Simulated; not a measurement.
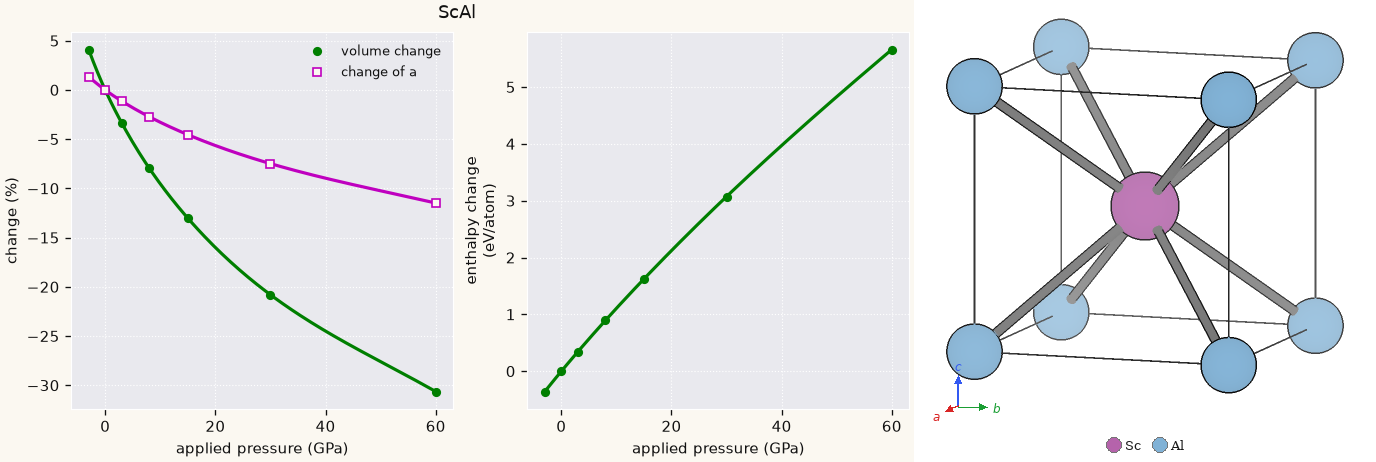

Volume change, change of a and enthalpy change against applied pressure for ScAl, space group Pm-3m (No. 221). The conventional cell is drawn beside the plot.

The change of b equals the change of a; the change of c equals the change of a.

The volume change falls from 4.11 % at applied pressure −3 GPa to −30.63 % at 60 GPa. The change of a falls from 1.35 % at applied pressure −3 GPa to −11.48 % at 60 GPa. The enthalpy change rises from −0.36 eV/atom at applied pressure −3 GPa to 5.66 eV/atom at 60 GPa. The solid is metallic at every point.

Calculation: volume, enthalpy and cell of a crystal along a series of hydrostatic pressures at zero temperature, keeping its symmetry; changes are against the given cell; the k mesh follows the cell and the gap; plane waves with PAW datasets, Γ-centred k mesh; energies extrapolated to zero smearing. Level: PBEsol, no spin polarisation.

```
                        setting     value
                    wave cutoff    420 eV
                    occupations  Gaussian
        k mesh at zero pressure  12×12×12
smearing width at zero pressure    0.1 eV
```

Cell as given: a = 3.344 Å, b = 3.344 Å, c = 3.344 Å, α = 90.00°, β = 90.00°, γ = 90.00°; 2 atoms.

Run times: 7 timed runs behind this (inputs of 2 atoms) took 4.8 to 8.1 s of wall time each (median 5.8 s), on 1 to 2 threads of Arm Neoverse V2 or Intel Xeon 6975P-C (Granite Rapids). Among them: PBEsol cell relaxation, 5.8 s on 2 threads. The hosts were shared with other jobs. The program was a development build.
